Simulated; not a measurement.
Zn$_{18}$SeO$_{17}$ (cell with a defect)

```yaml
crystal:
  lattice:
    - [4.84578, -2.79771, -5.21394]
    - [-4.84578, -2.79771, -5.21394]
    - [0.00000, 5.59542, -5.21394]
  atoms:
    - { symbol: Zn, position: [0.29904, 0.29904, 0.96571] }
    - { symbol: Zn, position: [0.94154, 0.28122, 0.27169] }
    - { symbol: Zn, position: [0.60503, 0.94154, 0.94789] }
    - { symbol: Zn, position: [0.60503, 0.28122, 0.60821] }
    - { symbol: Zn, position: [0.28122, 0.94154, 0.27169] }
    - { symbol: Zn, position: [0.94154, 0.60503, 0.94789] }
    - { symbol: Zn, position: [0.94506, 0.94506, 0.61172] }
    - { symbol: Zn, position: [0.61509, 0.61509, 0.28175] }
    - { symbol: Zn, position: [0.28122, 0.60503, 0.60821] }
    - { symbol: Zn, position: [0.22650, 0.56008, 0.22674] }
    - { symbol: Zn, position: [0.88991, 0.55605, 0.55658] }
    - { symbol: Zn, position: [0.56008, 0.22650, 0.22674] }
    - { symbol: Zn, position: [0.56008, 0.56008, 0.89317] }
    - { symbol: Zn, position: [0.22768, 0.22768, 0.51015] }
    - { symbol: Zn, position: [0.88991, 0.88991, 0.22272] }
    - { symbol: Zn, position: [0.84348, 0.22768, 0.89434] }
    - { symbol: Zn, position: [0.55605, 0.88991, 0.55658] }
    - { symbol: Zn, position: [0.22768, 0.84348, 0.89434] }
    - { symbol: Se, position: [0.15160, 0.15160, 0.81827] }
    - { symbol: O, position: [0.81422, 0.15112, 0.15510] }
    - { symbol: O, position: [0.48843, 0.81422, 0.81778] }
    - { symbol: O, position: [0.48843, 0.15112, 0.48089] }
    - { symbol: O, position: [0.15112, 0.81422, 0.15510] }
    - { symbol: O, position: [0.81422, 0.48843, 0.81778] }
    - { symbol: O, position: [0.81767, 0.81767, 0.48433] }
    - { symbol: O, position: [0.48775, 0.48775, 0.15442] }
    - { symbol: O, position: [0.15112, 0.48843, 0.48089] }
    - { symbol: O, position: [0.09656, 0.43819, 0.10486] }
    - { symbol: O, position: [0.76348, 0.42893, 0.43014] }
    - { symbol: O, position: [0.43819, 0.09656, 0.10486] }
    - { symbol: O, position: [0.43819, 0.43819, 0.76323] }
    - { symbol: O, position: [0.09040, 0.09040, 0.41447] }
    - { symbol: O, position: [0.76348, 0.76348, 0.09560] }
    - { symbol: O, position: [0.74781, 0.09040, 0.75707] }
    - { symbol: O, position: [0.42893, 0.76348, 0.43014] }
    - { symbol: O, position: [0.09040, 0.74781, 0.75707] }
```

Level of theory: DFT PBEsol, scalar-relativistic, plane waves, PAW.

The density is the valence pseudo-density of a PAW calculation; it isn't the true density close to the nuclei.

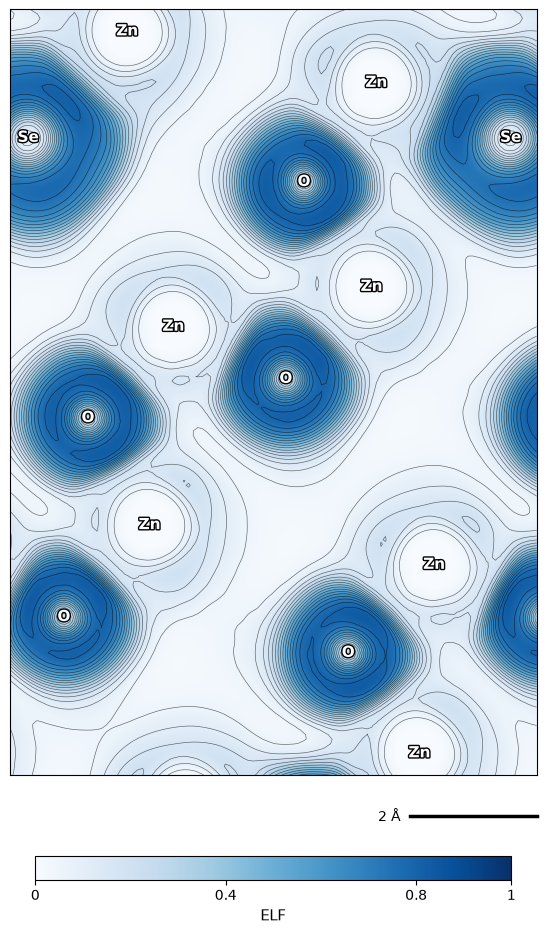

Figure 1. ELF on the (11̄0) plane of the calculation cell.

> Describe what can be read from this map.

The section cuts through Zn, Se and O sites. Zn–O (1.94 Å): the ELF peaks at about 0.85 in the valence shell of O, 0.6 Å from its nucleus, and is about 0.25 at the midpoint: no shared electron pair shows on this line. Zn–Se (2.31 Å): the ELF is about 0.55 at the midpoint. Zn–O (1.95 Å): the ELF peaks at about 0.85 in the valence shell of O, 0.6 Å from its nucleus, and is about 0.25 at the midpoint (no shared electron pair shows on this line).

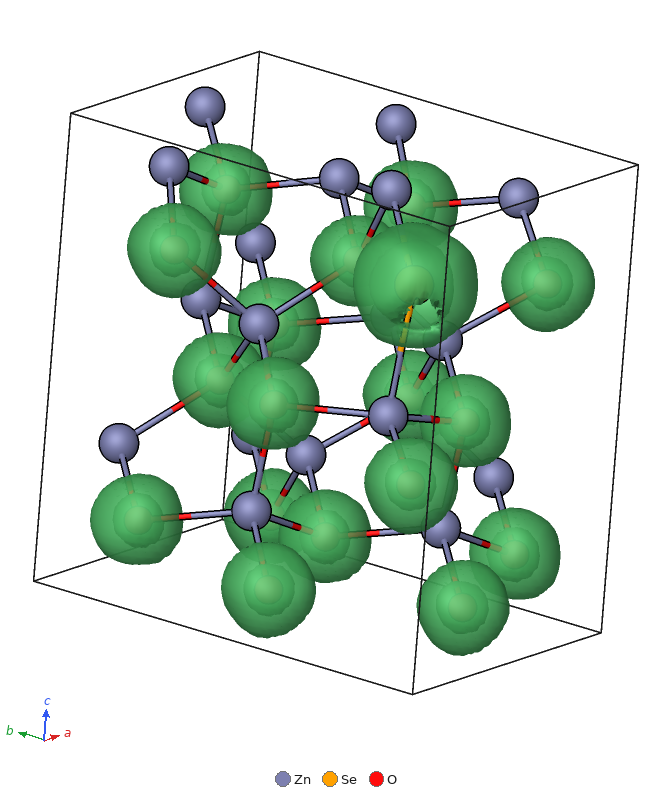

Figure 2. Isosurface of the ELF at 0.75 (green), seen at an oblique angle. Only the valence region is drawn (cores and ρ < 0.01 e/Å³ removed). Sticks mark near contacts.

> Describe the localisation domains.

The ELF exceeds this value in 17 regions wrapped around O (the valence shell of each) and one region wrapped around Se (its valence shell), counted in one cell of 36 atoms. Regions shared between cells count once. Profiles from the grid: Zn–O (1.92 Å): the ELF peaks at about 0.85 in the valence shell of O, 0.6 Å from its nucleus, and is about 0.25 at the midpoint; no shared electron pair shows on this line. Zn–Se (2.30 Å): the ELF is about 0.55 at the midpoint.

> Does the calculation give a band gap?

It is gapped, with a Kohn–Sham gap of 1.8 eV on the k-point mesh (the band edges may lie off the mesh, which would make the gap smaller).

Timing: the PBEsol relaxation behind this (36 atoms in its input) needed 37 s on 8 threads of Arm Neoverse V1, with a peak memory of 1.2 GiB. Command: `dft run input.yaml --threads 8 --pin off --max-ram 16384MiB --backend cpu --events-out ev --progress --plain --runs-dir out`. The host was shared, so the time is rough. The program was a development build.
